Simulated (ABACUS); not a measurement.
**Single-point calculation of Nb$_{3}$Au (part 2 of 3)**

Nb$_{3}$Au (P4₂/mmc, 8 atoms in the cell); Kohn-Sham DFT of a periodic cell, PBE, PseudoDojo NC SR 0.4.1 PBE standard, no spin polarisation (ABACUS 3.10.1); cutoff 1360.57 eV, 4×4×4 k-mesh, fermi-dirac of 0.05 eV. The structure derives from an entry of the Crystallography Open Database. It belongs to a series of runs on one base structure; here: strain_along_c = 0.06.

Geometry of the input (Å; fractional positions):
```
5.2150  0.0000  0.0000
0.0000  5.2150  0.0000
0.0000  0.0000  5.5279
Au 0.5000  0.0000  0.5000
Au 0.0000  0.5000  0.0000
Nb 0.0000  0.0000  0.2500
Nb 0.0000  0.0000  0.7500
Nb 0.5000  0.7500  0.0000
Nb 0.5000  0.2500  0.0000
Nb 0.2500  0.5000  0.5000
Nb 0.7500  0.5000  0.5000
```

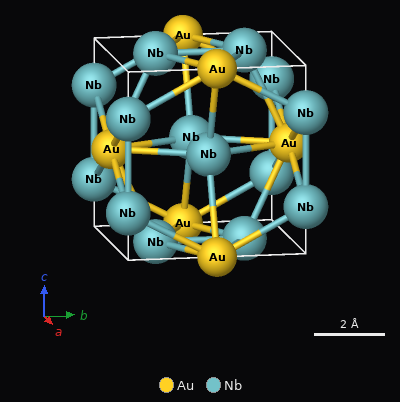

*The structure as given in the input (ball-and-stick view of the cell of the calculation, seen slightly off an axis). An atom can appear more than once, as a periodic image.*

## The program's output, continued
```
 PARALLEL PW FOR WAVE FUNCTIONS
     PROC   COLUMNS(POT)             PW
        1            215           5021
        2            215           5021
        3            215           5021
        4            216           5024
 --------------- sum -------------------
        4            861          20087

 SET NONLOCAL PSEUDOPOTENTIAL PROJECTORS
 SET NONLOCAL PSEUDOPOTENTIAL PROJECTORS
 max number of nonlocal projetors among all species is 7

 -------------------------------------------
 SELF-CONSISTENT
 -------------------------------------------

 SETUP SEARCHING RADIUS FOR PROGRAM TO SEARCH ADJACENT ATOMS
                  longest orb rcut (Bohr) = 7
   longest nonlocal projector rcut (Bohr) = 1.62
                     search radius (Bohr) = 17.2
              searching radius is (Bohr)) = 17.2
         searching radius unit is (Bohr)) = 1.89
                         PeriodicBoundary = 1
                        Radius(unit:lat0) = 9.12
                                   glayer = [ 3, 3, 3 ]
                             glayer_minus = [ 2, 2, 2 ]

Find the coordinate range of the input atom(unit:lat0).
                                  min_tau = [ -10.4, -10.4, -11.1 ]
                                  max_tau = [ 14.3, 14.3, 15.2 ]
                                BoxNumber = [ 5, 5, 5 ]

 SETUP EXTENDED REAL SPACE GRID FOR GRID INTEGRATION
                          real space grid = [ 64, 64, 72 ]
                 big cell numbers in grid = [ 16, 16, 24 ]
             meshcell numbers in big cell = [ 4, 4, 3 ]
                        extended fft grid = [ 12, 12, 17 ]
                dimension of extened grid = [ 41, 41, 59 ]
                            UnitCellTotal = 27
              Atom number in sub-FFT-grid = 8
    Local orbitals number in sub-FFT-grid = 208
                                ParaV.nnr = 127764
                                 init_chg = atomic

 LCAO ALGORITHM --------------- ION=   1  ELEC=   1--------------------------------

 Density error is 0.0967902000809
----------------------------------------------------------
     Energy           Rydberg                 eV
----------------------------------------------------------
 E_KohnSham     -1339.7618807187     -18228.3955409706
 E_Harris       -1368.1750669453     -18614.9767719874
 E_Fermi        1.3751177210         18.7094364260
----------------------------------------------------------

 LCAO ALGORITHM --------------- ION=   1  ELEC=   2--------------------------------

 Density error is 0.0345841398101
----------------------------------------------------------
     Energy           Rydberg                 eV
----------------------------------------------------------
 E_KohnSham     -1339.9636850062     -18231.1412291610
 E_Harris       -1323.6194662845     -18008.7667251885
 E_Fermi        1.3234533810         18.0065070184
----------------------------------------------------------

 LCAO ALGORITHM --------------- ION=   1  ELEC=   3--------------------------------

 Density error is 0.0186436137882
----------------------------------------------------------
     Energy           Rydberg                 eV
----------------------------------------------------------
 E_KohnSham     -1340.1720036752     -18233.9755500599
 E_Harris       -1344.9611754110     -18299.1355743665
 E_Fermi        1.3112311852         17.8402155147
----------------------------------------------------------

 LCAO ALGORITHM --------------- ION=   1  ELEC=   4--------------------------------

 Density error is 0.0256326819617
----------------------------------------------------------
     Energy           Rydberg                 eV
----------------------------------------------------------
 E_KohnSham     -1340.1824170795     -18234.1172316932
 E_Harris       -1338.7184220664     -18214.1985576726
 E_Fermi        1.3153591575         17.8963794587
----------------------------------------------------------

 LCAO ALGORITHM --------------- ION=   1  ELEC=   5--------------------------------

 Density error is 0.00918205208722
----------------------------------------------------------
     Energy           Rydberg                 eV
----------------------------------------------------------
 E_KohnSham     -1340.2277166186     -18234.7335635424
 E_Harris       -1338.9947395287     -18217.9580496162
 E_Fermi        1.3171510156         17.9207589393
----------------------------------------------------------

 LCAO ALGORITHM --------------- ION=   1  ELEC=   6--------------------------------

 Density error is 0.00125921664966
----------------------------------------------------------
     Energy           Rydberg                 eV
----------------------------------------------------------
 E_KohnSham     -1340.2336461634     -18234.8142391385
 E_Harris       -1340.7655621302     -18242.0513271441
 E_Fermi        1.3152295988         17.8946167213
----------------------------------------------------------

 LCAO ALGORITHM --------------- ION=   1  ELEC=   7--------------------------------

 Density error is 0.000303068637316
----------------------------------------------------------
     Energy           Rydberg                 eV
----------------------------------------------------------
 E_KohnSham     -1340.2338095138     -18234.8164616349
 E_Harris       -1340.2073057610     -18234.4558595772
 E_Fermi        1.3153145409         17.8957724186
----------------------------------------------------------

 LCAO ALGORITHM --------------- ION=   1  ELEC=   8--------------------------------

 Density error is 4.25588974326e-05
----------------------------------------------------------
     Energy           Rydberg                 eV
----------------------------------------------------------
 E_KohnSham     -1340.2338153085     -18234.8165404755
 E_Harris       -1340.2433732515     -18234.9465829616
 E_Fermi        1.3153171101         17.8958073740
----------------------------------------------------------

 LCAO ALGORITHM --------------- ION=   1  ELEC=   9--------------------------------

 Density error is 1.00280176338e-05
----------------------------------------------------------
     Energy           Rydberg                 eV
----------------------------------------------------------
 E_KohnSham     -1340.2338154123     -18234.8165418881
 E_Harris       -1340.2346739969     -18234.8282235300
 E_Fermi        1.3153134484         17.8957575538
----------------------------------------------------------

 LCAO ALGORITHM --------------- ION=   1  ELEC=  10--------------------------------

 Density error is 2.72563265125e-06
----------------------------------------------------------
     Energy           Rydberg                 eV
----------------------------------------------------------
 E_KohnSham     -1340.2338154199     -18234.8165419914
 E_Harris       -1340.2337994598     -18234.8163248425
 E_Fermi        1.3153125522         17.8957453605
----------------------------------------------------------

 LCAO ALGORITHM --------------- ION=   1  ELEC=  11--------------------------------

 Density error is 5.75947025226e-07
----------------------------------------------------------
     Energy           Rydberg                 eV
----------------------------------------------------------
 E_KohnSham     -1340.2338154204     -18234.8165419974
 E_Harris       -1340.2338649106     -18234.8172153462
 E_Fermi        1.3153125745         17.8957456644
----------------------------------------------------------

 LCAO ALGORITHM --------------- ION=   1  ELEC=  12--------------------------------

 Density error is 3.92256896048e-08
----------------------------------------------------------
     Energy           Rydberg                 eV
----------------------------------------------------------
 E_KohnSham     -1340.2338154205     -18234.8165419988
 E_KS(sigma->0) -1340.2304479804     -18234.7707256258
 E_Harris       -1340.2338205451     -18234.8166117228
 E_band         -73.0273055270       -993.5874647547
 E_one_elec     -319.3425121361      -4344.8777786847
 E_Hartree      219.4463053366       2985.7201576254
 E_xc           -260.3716039239      -3542.5374107645
 E_Ewald        -979.9592698169      -13333.0298774290
 E_entropy(-TS) -0.0067348802        -0.0916327461
 E_descf        0.0000000000         0.0000000000
 E_exx          0.0000000000         0.0000000000
 E_Fermi        1.3153126082         17.8957461222
----------------------------------------------------------

 charge density convergence is achieved
 final etot is -18234.816542 eV
 EFERMI = 17.895746122 eV
The vacuum level is 8.4187179572 eV

 STATE ENERGY(eV) AND OCCUPATIONS    NSPIN == 1
 1/18 kpoint (Cartesian) = 0.0000 0.0000 0.0000 (4268 pws)
       1       -88.7037      0.0312500
       2       -88.7037      0.0312500
       3       -39.9854      0.0312500
       4       -39.9854      0.0312500
       5       -39.9839      0.0312500
       6       -39.9839      0.0312500
       7       -39.9508      0.0312500
       8       -39.9504      0.0312500
       9       -37.2053      0.0312500
      10       -37.1571      0.0312500
      11       -37.1110      0.0312500
      12       -36.9765      0.0312500
      13       -36.8958      0.0312500
      14       -36.8958      0.0312500
      15       -14.1448      0.0312500
      16       -14.0895      0.0312500
      17       -13.6625      0.0312500
      18       -13.3652      0.0312500
      19       -13.3652      0.0312500
      20       -13.3649      0.0312500
      21       -13.0747      0.0312500
      22       -13.0747      0.0312500
      23       -13.0734      0.0312500
      24       -13.0001      0.0312500
      25       -13.0001      0.0312500
      26       -12.9777      0.0312500
      27       -12.9417      0.0312500
      28       -12.9417      0.0312500
      29       -12.9000      0.0312500
      30       -12.4873      0.0312500
      31       -12.2124      0.0312500
      32       -12.2124      0.0312500
      33        10.4354      0.0312500
      34        12.3104      0.0312500
      35        12.3210      0.0312500
      36        12.7205      0.0312500
      37        12.7386      0.0312500
      38        12.7386      0.0312500
      39        12.7452      0.0312500
      40        12.8303      0.0312500
      41        12.9240      0.0312500
      42        13.1228      0.0312500
      43        13.1785      0.0312500
      44        13.1785      0.0312500
      45        14.8066      0.0312500
      46        14.8239      0.0312500
      47        14.8239      0.0312500
      48        15.3373      0.0312500
      49        15.4769      0.0312500
      50        15.5586      0.0312500
      51        15.8641      0.0312500
      52        15.8641      0.0312500
      53        16.0631      0.0312500
      54        16.3812      0.0312500
      55        16.3931      0.0312500
      56        16.9260      0.0312500
      57        16.9260      0.0312500
      58        17.9310      0.0103389
      59        17.9321      0.0101890
      60        17.9981     0.00357201
      61        17.9981     0.00357201
      62        18.1711    0.000126192
      63        19.8539    3.06573e-19
      64        20.0485    6.25480e-21
      65        20.0485    6.25480e-21
      66        20.7665    3.62560e-27
      67        21.0813    6.69450e-30
      68        21.2384    2.89007e-31
      69        21.2384    2.89007e-31
      70        21.7194    1.91885e-35

 2/18 kpoint (Cartesian) = 0.047939 0.0000 0.0000 (4248 pws)
       1       -88.7037       0.125000
       2       -88.7037       0.125000
       3       -39.9859       0.125000
       4       -39.9854       0.125000
       5       -39.9843       0.125000
       6       -39.9838       0.125000
       7       -39.9507       0.125000
       8       -39.9504       0.125000
       9       -37.1880       0.125000
      10       -37.1384       0.125000
      11       -37.1072       0.125000
      12       -36.9767       0.125000
      13       -36.9371       0.125000
      14       -36.8960       0.125000
      15       -14.1213       0.125000
      16       -13.8659       0.125000
      17       -13.6712       0.125000
      18       -13.3634       0.125000
      19       -13.3547       0.125000
      20       -13.3022       0.125000
      21       -13.1107       0.125000
      22       -13.0610       0.125000
      23       -13.0503       0.125000
      24       -13.0472       0.125000
      25       -13.0091       0.125000
      26       -12.9700       0.125000
      27       -12.9557       0.125000
      28       -12.9321       0.125000
      29       -12.9081       0.125000
      30       -12.5135       0.125000
      31       -12.4883       0.125000
      32       -12.2129       0.125000
      33        10.8760       0.125000
      34        12.2320       0.125000
      35        12.4890       0.125000
      36        12.5821       0.125000
      37        12.6110       0.125000
      38        12.6503       0.125000
      39        12.7257       0.125000
      40        12.7728       0.125000
      41        12.8302       0.125000
      42        13.0133       0.125000
      43        13.0587       0.125000
      44        13.0700       0.125000
      45        14.8724       0.125000
      46        15.0923       0.125000
      47        15.1307       0.125000
      48        15.3240       0.125000
      49        15.6216       0.125000
      50        15.8242       0.125000
      51        15.9569       0.125000
      52        16.0335       0.125000
      53        16.2944       0.125000
      54        16.4880       0.125000
      55        16.5352       0.125000
      56        16.7597       0.125000
      57        16.9226       0.125000
      58        17.8245       0.100767
      59        17.9313      0.0411548
      60        18.0601     0.00450304
      61        18.1583    0.000651299
      62        18.2731    6.59582e-05
      63        19.9062    4.30529e-19
      64        20.0578    2.07917e-20
      65        20.2570    3.86992e-22
      66        20.2668    3.17588e-22
      67        20.6492    1.51750e-25
      68        21.0277    7.81478e-29
      69        21.2568    8.00390e-31
      70        21.4865    8.09055e-33
```

Timing: the PBE single point behind this (8 atoms in its input) took 15 s on 4 MPI ranks of Intel Xeon 6975P-C (Granite Rapids). The host was shared, so the time is rough.
